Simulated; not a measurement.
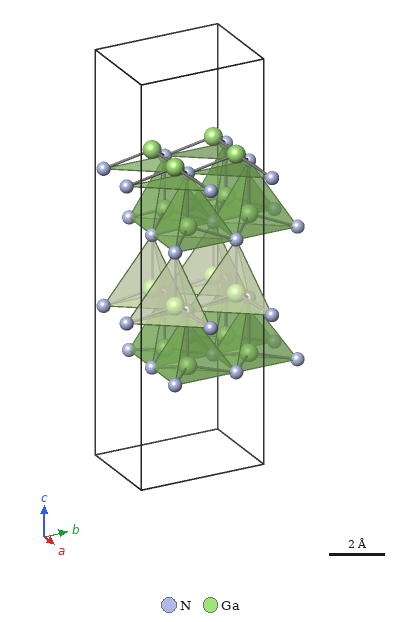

Fig. 1: The structure (polyhedral view of the 2 × 2 repeat of the cell, with the vacuum cut short, seen slightly off an axis; polyhedra are completed across the faces of the cell). An atom can appear more than once, as a periodic image.

**GaN: single-point calculation (part 1 of 2)**

- system: GaN (slab, 8 atoms in the cell)
- method: DFT PBEsol, scalar-relativistic, plane waves, PAW, no spin polarisation

The structure derives from an entry of the Crystallography Open Database. It belongs to a series of runs on one base structure; here: the substrate alone at its places in the stack. Figures and captions count atoms from 1; the log counts them from 0 in places.

### The program's output
```
Engine: dft, x86_64-unknown-linux-gnu
Pseudopotentials: kind: paw
Pseudopotential: N, paw, valence charge 5, recommended cutoff 420 eV (normal), N.paw
Pseudopotential: Ga, paw, valence charge 13, recommended cutoff 420 eV (normal), Ga.paw
Functional definition: PBEsol
  exchange = pbesol_x
  correlation = pbesol_c
Crystal: 8 atoms, lattice volume = 294.904 Å³
Basis set: ecut = 420 eV, 5789 PW (Γ), exchange–correlation on 48×48×450 points (8 copies of the dense FFT grid, shifted against one another)
Bands: 44, of which v1, the nominal top of the filled ones, is band 36 counted from 1 (35 counted from 0)
Symmetry: 1 space group operations
Space group: P1 (ITA 1), of the structure as read, at distance tolerance 6.7e-5 Å
k-points: 41 of 81 (time reversal used)
Non-local potential: N, projectors of the file, l = 0: 2, l = 1: 2, l = 2: 1
Non-local potential: Ga, projectors of the file, l = 0: 2, l = 1: 2, l = 2: 3, l = 3: 1
PAW form: soft (Blöchl's): semilocal exchange-correlation on the pseudo side does not see the compensation charge
PAW frozen core: N, regenerated for the run's functional, and the local potential with it (the file was generated under x = pbe(κ = 0.804, μ = 0.2195149727645171), c = pbe(β = 0.06672455060314922))
PAW frozen core: Ga, regenerated for the run's functional, and the local potential with it (the file was generated under x = pbe(κ = 0.804, μ = 0.2195149727645171), c = pbe(β = 0.06672455060314922))
PAW one-centre angular grid: N, 110 points (default); XC on 64 Gauss nodes
PAW one-centre angular grid: Ga, 590 points (default); XC on 64 Gauss nodes
Initial density: superposition of atomic densities (neutral atoms: chi_scale 0, normalization atom), corrected by the library's trained network
Initial wavefunctions: pseudopotential atomic-orbital guess
Functional: x = pbesol(κ = 0.804, μ = 0.12345679012345678), c = pbesol(β = 0.046)
SCF iter   1: F=—  HF=-16488.154844 eV  |F-HF|=—  |Δ(HF+E_count)|=         —  Δρ=9.99e-3  dr2=3.26e0  ethr=1.77e-3  p=0.134 e·Å  D=8.23e-2 V/Å  ΔV_dip=-2.77 eV  dr2_dipole=1.19e0  V_vac-E_F(+/−)=3.51/6.27 eV  ⟨swp⟩=7.5  Hψ=8393  notcnv=0  defer=34
efield: sawtooth ramp at fractional position 0.8216 (placed from the atoms, in the widest stretch of the axis that holds none; the zero of the levels goes with the place), width 0.0400; the density the first Hamiltonian is built on has a dipole p = 0.134 e·Å; the dipole correction subtracts the counter field D = 8.23e-2 V/Å, which shifts the + side's vacuum level by -2.77 eV against the − side's; the planar-averaged density in the ramp window peaks in size at 6.7e-7 e/Å³
preconditioner: auto → LDOS  [metal: Δε(μ)=0.017 eV  Ē_g=15.423 eV  σ=0.050 eV  W_gap=0.18  n_scr=22 (ndim 8)  ℏωp=18.3 eV  f_vac=0.653  D(μ)=14.06/eV (n_scr^D=144)  β→1.0]
SCF iter   2: F=—  HF=-16488.102515 eV  |F-HF|=—  |Δ(HF+E_count)|=   5.23e-2  Δρ=5.03e-3  dr2=7.68e-1  ethr=1.77e-3  p=0.126 e·Å  D=7.76e-2 V/Å  ΔV_dip=-2.61 eV  dr2_dipole=2.91e-1  V_vac-E_F(+/−)=3.89/6.50 eV  ⟨swp⟩=2.1  Hψ=2349  notcnv=0  defer=97
SCF iter   3: F=—  HF=-16488.110905 eV  |F-HF|=—  |Δ(HF+E_count)|=   8.39e-3  Δρ=2.04e-3  dr2=2.62e-2  ethr=1.07e-3  p=0.126 e·Å  D=7.75e-2 V/Å  ΔV_dip=-2.61 eV  dr2_dipole=6.33e-3  V_vac-E_F(+/−)=3.88/6.49 eV  ⟨swp⟩=2.0  Hψ=1888  notcnv=0  defer=97
SCF iter   4: F=—  HF=-16488.112621 eV  |F-HF|=—  |Δ(HF+E_count)|=   1.72e-3  Δρ=1.22e-3  dr2=1.20e-2  ethr=3.64e-5  p=0.123 e·Å  D=7.53e-2 V/Å  ΔV_dip=-2.53 eV  dr2_dipole=2.11e-3  V_vac-E_F(+/−)=3.96/6.49 eV  ⟨swp⟩=2.3  Hψ=2497  notcnv=0  defer=97
SCF iter   5: F=—  HF=-16488.112580 eV  |F-HF|=—  |Δ(HF+E_count)|=   4.05e-5  Δρ=7.38e-4  dr2=3.30e-3  ethr=1.67e-5  p=0.121 e·Å  D=7.42e-2 V/Å  ΔV_dip=-2.50 eV  dr2_dipole=1.87e-4  V_vac-E_F(+/−)=3.99/6.49 eV  ⟨swp⟩=1.5  Hψ=1772  notcnv=0  defer=97
SCF iter   6: F=—  HF=-16488.112487 eV  |F-HF|=—  |Δ(HF+E_count)|=   9.31e-5  Δρ=4.17e-4  dr2=1.90e-3  ethr=4.59e-6  p=0.121 e·Å  D=7.40e-2 V/Å  ΔV_dip=-2.49 eV  dr2_dipole=5.08e-4  V_vac-E_F(+/−)=4.00/6.49 eV  ⟨swp⟩=2.7  Hψ=3139  notcnv=0  defer=97
SCF iter   7: F=—  HF=-16488.112452 eV  |F-HF|=—  |Δ(HF+E_count)|=   3.50e-5  Δρ=3.28e-4  dr2=9.67e-4  ethr=2.64e-6  p=0.121 e·Å  D=7.45e-2 V/Å  ΔV_dip=-2.50 eV  dr2_dipole=1.88e-4  V_vac-E_F(+/−)=4.00/6.50 eV  ⟨swp⟩=1.4  Hψ=1761  notcnv=0  defer=99
SCF iter   8: F=—  HF=-16488.112420 eV  |F-HF|=—  |Δ(HF+E_count)|=   3.24e-5  Δρ=1.59e-4  dr2=2.31e-4  ethr=1.34e-6  p=0.122 e·Å  D=7.50e-2 V/Å  ΔV_dip=-2.52 eV  dr2_dipole=8.39e-6  V_vac-E_F(+/−)=3.98/6.51 eV  ⟨swp⟩=1.5  Hψ=1790  notcnv=0  defer=103
SCF iter   9: F=—  HF=-16488.112420 eV  |F-HF|=—  |Δ(HF+E_count)|=   3.76e-7  Δρ=7.53e-5  dr2=7.97e-5  ethr=3.21e-7  p=0.123 e·Å  D=7.52e-2 V/Å  ΔV_dip=-2.53 eV  dr2_dipole=1.02e-5  V_vac-E_F(+/−)=3.98/6.51 eV  ⟨swp⟩=2.0  Hψ=1941  notcnv=0  defer=103
SCF iter  10: F=—  HF=-16488.112317 eV  |F-HF|=—  |Δ(HF+E_count)|=   1.03e-4  Δρ=5.25e-5  dr2=2.58e-5  ethr=1.11e-7  p=0.123 e·Å  D=7.53e-2 V/Å  ΔV_dip=-2.53 eV  dr2_dipole=5.09e-7  V_vac-E_F(+/−)=3.98/6.51 eV  ⟨swp⟩=2.5  Hψ=3003  notcnv=0  defer=103
SCF iter  11: F=—  HF=-16488.112319 eV  |F-HF|=—  |Δ(HF+E_count)|=   2.04e-6  Δρ=4.96e-5  dr2=2.54e-5  ethr=3.58e-8  p=0.123 e·Å  D=7.54e-2 V/Å  ΔV_dip=-2.53 eV  dr2_dipole=4.77e-6  V_vac-E_F(+/−)=3.98/6.51 eV  ⟨swp⟩=1.1  Hψ=1805  notcnv=0  defer=103
SCF iter  12: F=—  HF=-16488.112319 eV  |F-HF|=—  |Δ(HF+E_count)|=   3.72e-7  Δρ=3.84e-5  dr2=1.35e-5  ethr=3.53e-8  p=0.123 e·Å  D=7.54e-2 V/Å  ΔV_dip=-2.53 eV  dr2_dipole=2.08e-6  V_vac-E_F(+/−)=3.98/6.52 eV  ⟨swp⟩=1.0  Hψ=1701  notcnv=0  defer=103
SCF iter  13: F=—  HF=-16488.112322 eV  |F-HF|=—  |Δ(HF+E_count)|=   2.19e-6  Δρ=1.97e-5  dr2=1.92e-6  ethr=1.87e-8  p=0.123 e·Å  D=7.54e-2 V/Å  ΔV_dip=-2.53 eV  dr2_dipole=1.09e-7  V_vac-E_F(+/−)=3.98/6.52 eV  ⟨swp⟩=1.0  Hψ=1702  notcnv=0  defer=103
SCF iter  14: F=—  HF=-16488.112323 eV  |F-HF|=—  |Δ(HF+E_count)|=   1.32e-6  Δρ=1.27e-5  dr2=1.01e-6  ethr=2.67e-9  p=0.123 e·Å  D=7.53e-2 V/Å  ΔV_dip=-2.53 eV  dr2_dipole=1.81e-7  V_vac-E_F(+/−)=3.98/6.52 eV  ⟨swp⟩=2.0  Hψ=2836  notcnv=0  defer=103
SCF iter  15: F=—  HF=-16488.112324 eV  |F-HF|=—  |Δ(HF+E_count)|=   7.12e-7  Δρ=9.02e-6  dr2=1.12e-6  ethr=1.40e-9  p=0.123 e·Å  D=7.53e-2 V/Å  ΔV_dip=-2.53 eV  dr2_dipole=3.79e-7  V_vac-E_F(+/−)=3.98/6.52 eV  ⟨swp⟩=2.7  Hψ=3100  notcnv=0  defer=103
SCF iter  16: F=-16488.112324 eV  HF=-16488.112324 eV  |F-HF|=1.03e-7  |Δ(HF+E_count)|=   1.31e-7  Δρ=3.54e-6  dr2=4.27e-8  ethr=1.39e-10  p=0.123 e·Å  D=7.53e-2 V/Å  ΔV_dip=-2.53 eV  dr2_dipole=2.52e-10  V_vac-E_F(+/−)=3.98/6.52 eV  ⟨swp⟩=22.5  Hψ=17141  notcnv=0
SCF 1 converged in 16 iterations: F = -16488.112324 eV  dr2 = 4.27e-8
  greatest PAW one-centre occupation: 0.995 electrons in one spin orbital (limit 2), on the Ga atom at site 5 (counted from 0), in its partial waves of l = 2
```

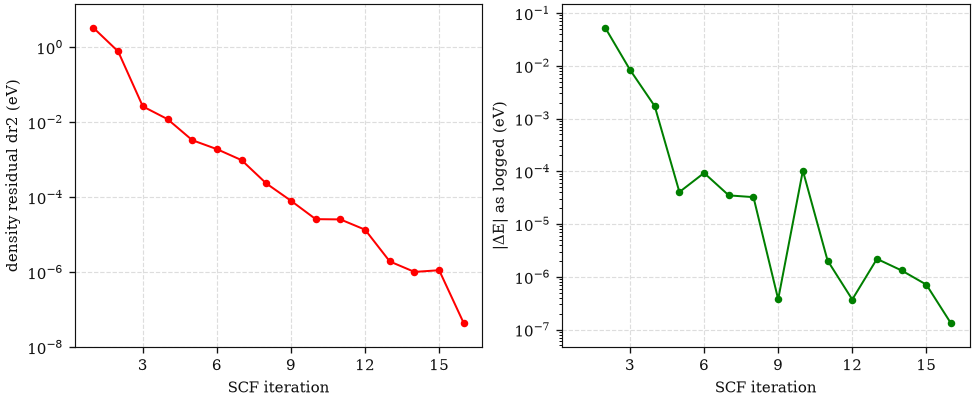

Fig. 2: Convergence of the self-consistent field: density residual dr2 and size of the energy change against the SCF iteration. The residual falls almost steadily, with no more than small rises.

```
WARN: The output density's exchange-correlation potential varies sharply where the density is thin. Do not read a vacuum level from v_tot or v_xc, or from such a field of the output density. On a cell that repeats whose density bears no net charge and no dipole along the vacuum's axis use v_es (v_loc + v_h of the components); under efield.dipole_correction with no amplitude use v_es + v_field, which holds any external_charges[].barrier, or the levels of the report's work_function block, which leave it out; under a non-zero efield.amplitude the vacuum is tilted and has no level; on a cell that repeats and bears such a dipole with no correction it is tilted too, and efield.dipole_correction with no amplitude gives each side of its ramp a level where efield: is served; in a cell that repeats whose density bears a net charge (total_charge, or a fill off its count) it is curved and has none; of a slab under crystal.periodic whose density bears no net charge use v_es, which has a level on each side, short of where the two are joined; of another it falls or rises all the way out and has none; of a slab beside external_charges read slab_vacuum_level instead, which it has where they leave it neutral. The grid or the basis barely resolves most such structure, and the values can differ between equally converged runs; as a rule a tighter scf.convergence.dr2_threshold does not remove it. Where the density itself ripples (under the LDA too) a higher basis.ecutwfc lessens it. The files hold the spikes' plane waves up to the density's cutoff. Files: v_tot_of_output_density and the like, and their columns of v_z.tsv (output.write_potential); v_xc_of_output_density and the like, and their columns of v_comp_z.tsv (output.write_potential_components). Measured: with its Gaussian average of σ = 0.25 Å subtracted twice, the exchange-correlation potential is over 0.1 eV at 56 of the grid points where the equally averaged density (valence and model cores) is under 1e-3 e/Å³, and 0.477 eV at the most among them, at an averaged density of 3.2e-7 e/Å³. The input density's (outcome.potential() and, of a run that writes arrays, v_tot and v_xc) is over 0.1 eV, so measured, at 296 points of its own thin density, 0.229 eV at the most. See output.write_potential in the manual, Limitations
SCF converged after 16 iterations
Free energy (F): -16488.112324 eV
Harris-Foulkes:  -16488.112324 eV  (|F-HF|=1.03e-7)
Internal energy: -16488.097557 eV  (E = F + TS)
E sigma→0 (E₀):  -16488.104941 eV
Entropy (-TS):   -0.014767 eV (-1.846 meV/atom)
Fermi energy:    -0.396755 eV
Dipole field:    D = 0.075301 V/Å  (p = 0.122721 e·Å, saw-weighted, corrected)
Work function:   Φ+ = 3.9843 eV   Φ− = 6.5159 eV
Levels:          The Fermi level and band energies are counted from a zero that moves with the ramp; work functions are not
--- Per-component energies (eV) ---
  E_band       = -802.762545
  E_kinetic    = 984.308787
  E_local      = -154521.137465  (includes V_loc(G=0)·N_el)
  E_nonlocal   = 1901.191288
  E_hartree    = 76554.941186
  E_xc         = -509.085896
  E_vxc        = -532.998315  (∫ρ·V_xc dr)
  E_paw        = -8301.127654  (= ΣΔE_a)
  E_vpaw       = -1743.854037  (= ΣTr[D̂ρ^β])
  E_aug_tail   = 0.000046  (compensation charges beyond the density's cutoff)
  E_efield     = 0.004621  (sawtooth field / dipole correction)
  E_vefield    = -0.151911  (∫n·V_field dr)
  E_ewald      = 67399.243224
  E_core_change = 3.564307  (= ΣΔE_core)
  E_smearing   = -0.014767  (= −TS)
  E_closure    = -0.000000  (closes the sum)
  Σ components = -16488.112324   (vs F -16488.112324, Δ=0.00e0)
```

Run time: the PBEsol single point behind this (8 atoms in its input) took 31 s on 4 threads of Intel Xeon Platinum 8259CL (Skylake/Cascade Lake), with a peak memory of 0.89 GiB. Launch command: `dft run input.yaml --threads 4 --pin off --max-ram 10240MiB --backend cpu --events-out ev --progress --plain --runs-dir out`. The host was shared, so the time is rough. The program was a development build.
